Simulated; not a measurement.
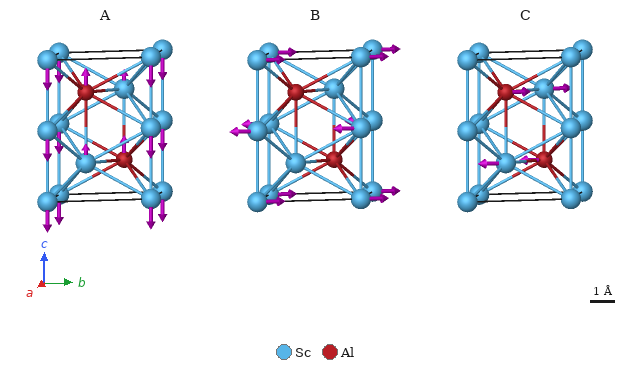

Modes of solid Sc₂Al, space group P6₃/mmc (No. 194), at the zone centre (one member of each degenerate set). The purple arrows are the displacements of the atoms (eigenvector over the root of the mass), of arbitrary overall length and sign. Style: ball-and-stick. Shown: the cell of the calculation, from a free direction.

Computed with DFT LDA, scalar-relativistic, plane waves, PAW.

The frequencies depend somewhat on the k-mesh and the smearing.

**Which are infrared-active and which Raman-active?**

A is A₂u, infrared-active by symmetry (206 cm⁻¹). B is E₂u, silent by symmetry (neither infrared- nor Raman-active) (168 cm⁻¹). C is E₂g, Raman-active by symmetry (147 cm⁻¹). The crystal has a centre of inversion, so no mode is both. In a metal the free carriers screen the infrared response.

Timing: the LDA phonon run behind this needed 7.6 min of wall time on 2 threads of Intel Xeon Platinum 8259CL (Skylake/Cascade Lake), with a peak memory of 3.5 GiB. The host was shared, so the time is rough. The program was a development build.
